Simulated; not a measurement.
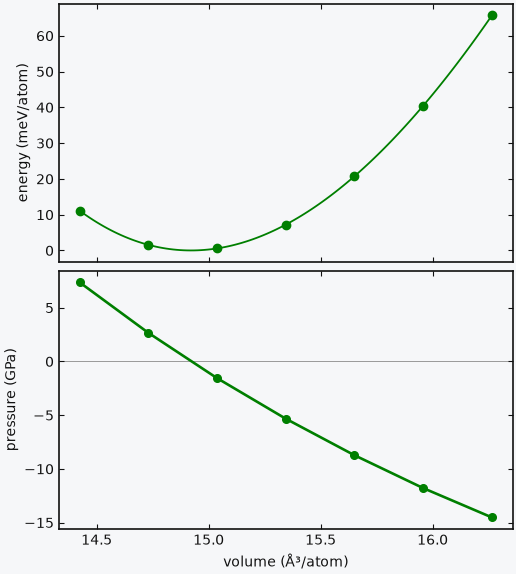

Plotted: energy and pressure against volume for Ta₂O₅, space group P1 (No. 1).

The given structure:
```yaml
crystal:
  lattice:
    - [3.40078, 0.00000, 0.00000]
    - [-0.00806, 3.86025, 0.00000]
    - [-0.69986, -0.10829, 8.18171]
  atoms:
    - { symbol: Ta, position: [0.51129, 0.99623, 0.53826] }
    - { symbol: Ta, position: [0.90726, 0.00856, 0.98015] }
    - { symbol: O, position: [0.58029, 0.00034, 0.77399] }
    - { symbol: O, position: [0.98289, 0.98619, 0.43012] }
    - { symbol: O, position: [0.47247, 0.00858, 0.10143] }
    - { symbol: O, position: [0.49368, 0.49348, 0.54791] }
    - { symbol: O, position: [0.99212, 0.50661, 0.95813] }
```

How it was computed, with an electronic-structure code: all-electron LAPW DFT, no spin polarisation; energies at scaled volumes of the given cell, shape and fractions fixed, counted from the fit's minimum, third-order Birch-Murnaghan fit. Level: PBEsol.

- k mesh: 8×7×4
- occupations: Fermi–Dirac
- smearing width: 0.05 eV
- potentials: all electron LAPW, scalar relativistic
- program settings: basis error eV/atom 0.001

> Give the fitted equation-of-state parameters.

A third-order Birch–Murnaghan fit gives V0 = 14.92 Å³/atom, B0 = 202 GPa and B′ = 4.3.

> What does the pressure do across the range?

It falls from 7.37 GPa at volume 14.42 Å³/atom to −14.52 GPa at 16.26 Å³/atom, and changes sign near 14.92 Å³/atom.

Keep in mind: shape and atomic fractions are frozen while scaling, which makes layered, chain and framework solids too stiff.

Run time: the PBEsol equation of state behind this (7 atoms in its input) took 34 min of wall time on 4 threads of Intel Xeon Platinum 8375C (Ice Lake). The host was shared with other jobs. The program was a development build.
